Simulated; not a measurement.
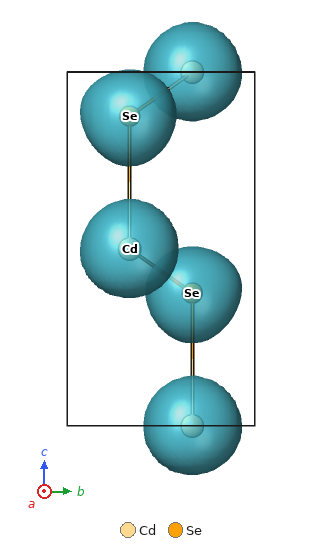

The picture shows: CdSe. Isosurface of the valence charge density (pseudo) at 0.6 e/Å³ (cyan), seen along the a axis. Sticks mark near contacts.

Space group P6₃mc; a cell that goes back to a database of computed crystals (as listed there, or changed since), not necessarily the ambient phase.

All numbers below come from DFT PBE, scalar-relativistic, plane waves, PAW.

### Which contacts does the surface bridge?

At this value the density breaks into separate islands; it holds about 80 % of the electrons treated as valence (semicore included). It bridges none of the near contacts. It is pinched off along the shortest Cd–Se (2.68 Å) contacts. On the grid the lowest density along these lines, outside the cores, is 0.35 e/Å³ (Cd–Se, 2.68 Å).

### Does the calculation make it a metal, or give it a gap?

It is gapped, with a Kohn–Sham gap of 0.54 eV at the computed k-points (the band edges may lie off the mesh, which would make the gap smaller).

The PBE cell relaxation behind this (4 atoms in its input) took 2.4 min on one thread of Intel Xeon Platinum 8259CL (Skylake/Cascade Lake), with a peak memory of 0.56 GiB. The host was shared, and the program was a development build.
